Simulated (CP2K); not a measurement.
**A series of single points on Ge**

System: Ge (2 atoms in the cell).
Method: Kohn-Sham DFT of a periodic cell, LDA, GTH-PADE with UZH-TZVP basis, no spin polarisation (CP2K 2026.2).

The 6 runs differ only in the geometry, by an even scaling of the cell at fixed fractional positions. The structure derives from an entry of the Crystallography Open Database.

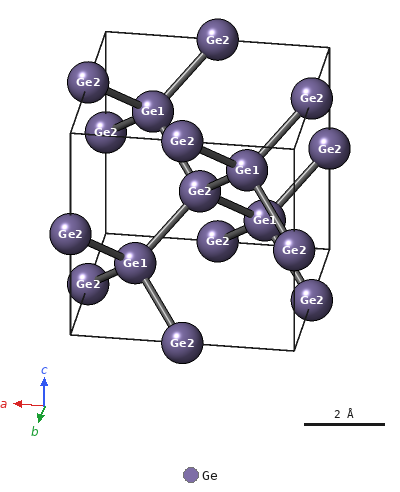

Figure 1. The structure of run 4 (ball-and-stick view of the cell 4 times as large as that of the calculation, set on its symmetry axes, seen at an oblique angle; atoms are numbered from 1 in the order of the input).

**Input of run 4**
```
&GLOBAL
  PROJECT ge_eos
  RUN_TYPE ENERGY_FORCE
  PRINT_LEVEL LOW
&END GLOBAL
&FORCE_EVAL
  METHOD QS
  STRESS_TENSOR ANALYTICAL
  &DFT
    BASIS_SET_FILE_NAME BASIS_MOLOPT_UZH
    POTENTIAL_FILE_NAME GTH_POTENTIALS
    WFN_RESTART_FILE_NAME previous-RESTART.kp
    &MGRID
      CUTOFF 450
      REL_CUTOFF 60
      NGRIDS 5
    &END MGRID
    &QS
      METHOD GPW
      EPS_DEFAULT 1.0E-10
    &END QS
    &KPOINTS
      SCHEME MONKHORST-PACK 8 8 8
      GAMMA_CENTERED T
      SYMMETRY T
      SYMMETRY_BACKEND SPGLIB
    &END KPOINTS
    &SCF
      SCF_GUESS RESTART
      EPS_SCF 1.0E-6
      MAX_SCF 100
      ADDED_MOS 10
      CHOLESKY OFF
      EPS_EIGVAL 1.0E-7
      &DIAGONALIZATION ON
        ALGORITHM STANDARD
      &END DIAGONALIZATION
      &MIXING ON
        METHOD BROYDEN_MIXING
        ALPHA 0.4
        BETA 1.5
        NBUFFER 8
      &END MIXING
      &SMEAR ON
        METHOD FERMI_DIRAC
        ELECTRONIC_TEMPERATURE [K] 580.226
      &END SMEAR
    &END SCF
    &XC
      &XC_FUNCTIONAL
        &LDA_X
        &END LDA_X
        &LDA_C_PW
        &END LDA_C_PW
      &END XC_FUNCTIONAL
    &END XC
    &PRINT
      &KPOINTS ON
      &END KPOINTS
      &MULLIKEN ON
      &END MULLIKEN
      &MO ON
        ENERGIES T
        OCCUPATION_NUMBERS T
        &EACH
          QS_SCF 0
        &END EACH
        ADD_LAST NUMERIC
      &END MO
    &END PRINT
  &END DFT
  &SUBSYS
    &CELL
      ABC 4.0271782495 4.0271782495 4.0271782495
      ALPHA_BETA_GAMMA 59.9999999996 59.9999999993 59.9999999991
      PERIODIC XYZ
    &END CELL
    &COORD
      SCALED
      Ge  0.7500000000 0.7500000000 0.7500000000
      Ge  0.5000000000 0.5000000000 0.5000000000
    &END COORD
    &KIND Ge
      BASIS_SET TZVP-MOLOPT-PBE-GTH-q4
      POTENTIAL GTH-PADE-q4
    &END KIND
    &PRINT
      &ATOMIC_COORDINATES ON
      &END ATOMIC_COORDINATES
      &CELL ON
      &END CELL
      &SYMMETRY ON
      &END SYMMETRY
    &END PRINT
  &END SUBSYS
  &PRINT
    &FORCES ON
    &END FORCES
    &STRESS_TENSOR ON
    &END STRESS_TENSOR
  &END PRINT
&END FORCE_EVAL
```

Command:
```bash
OMP_NUM_THREADS=1 cp2k.psmp -i ge_eos.inp -o ge_eos.out
```

Run 5 has the same physical settings and fractional positions; its lattice vectors (Å) are:
```
   4.053329    0.000000    0.000000
   2.026665    3.510286    0.000000
   2.026665    1.170095    3.309530
```

**Results, with one run withheld**

| run | volume per atom (Å³) | free energy per atom, from the lowest run given (meV) | pressure (GPa) | gap on the mesh (eV) |
| --- | --- | --- | --- | --- |
| 1 | 21.281 | 2.18 | 1.62 | 0.35 |
| 2 | 21.733 | 0.00 | −0.04 | 0.28 |
| 3 | 22.186 | 2.20 | −1.48 | 0.13 |
| 4 | 23.092 | 17.49 | −3.86 | 0.00 |
| 5 | 23.545 | ? | ? | ? |
| 6 | 23.997 | 44.98 | −5.79 | 0.00 |

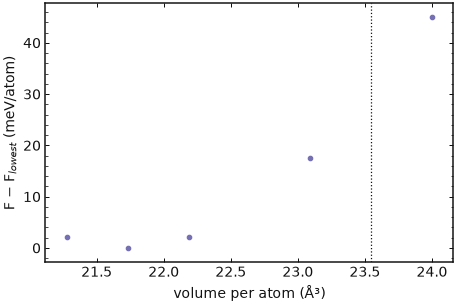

Figure 2. Free energy per atom of the runs given; the dotted line marks run 5.

What should run 5 give?

A cubic polynomial in V^(−2/3) (the Birch–Murnaghan form), fitted to the 5 runs given, misses them by at most 0.03 meV per atom. With x = V^(−2/3) − 0.12576 Å⁻², it reads F = 4.835 − 3577.7 x + 6.6211e+05 x² + 1.4248e+06 x³ (meV per atom). At run 5 it gives 29.91 meV per atom, and the run itself gives 29.87. The slope of the fit gives a pressure −dF/dV of −4.88 GPa there, and the run prints −4.88 GPa. The fit has its minimum at 21.725 Å³ per atom, where V d²F/dV² gives 72.8 GPa: the bulk modulus at this level, since symmetry fixes the shape and the positions. The gap on the mesh lies between 0.00 eV (run 4) and 0.35 eV (run 1); run 5 has 0.00 eV. These are gaps of this functional on this mesh, which can miss the band edges; they aren't the measured gap.

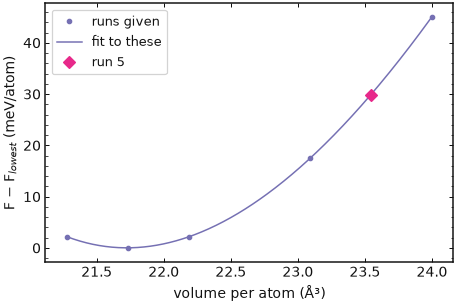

Figure 3. The fit and the withheld run.

**Some lines of the output (run 5)**
```
[...]
  Step     Update method      Time    Convergence         Total energy    Change
  Fermi energy:                                                 0.13800636429561
  Total energy:                                                -7.98551421903595
  Total energy (extrapolated to T->0):                         -7.98549450317703
 MO| E(Fermi):            0.138006 a.u.          3.755344 eV
 MO| Band gap:            0.130506 a.u.          3.551244 eV
 MO| Band gap:            0.119802 a.u.          3.259979 eV
 MO| Band gap:            0.134314 a.u.          3.654866 eV
 MO| Band gap:            0.134366 a.u.          3.656293 eV
 MO| Band gap:            0.130936 a.u.          3.562959 eV
 MO| Band gap:            0.170281 a.u.          4.633582 eV
 MO| Band gap:            0.191394 a.u.          5.208108 eV
 MO| Band gap:            0.191452 a.u.          5.209679 eV
 MO| Band gap:            0.159752 a.u.          4.347074 eV
```

Run times: 6 timed runs behind this (LDA single point; inputs of 2 atoms) needed 21 to 23 s of wall time each (median 23 s), on one thread of Intel Xeon Platinum 8259CL (Skylake/Cascade Lake). The hosts were shared with other jobs.
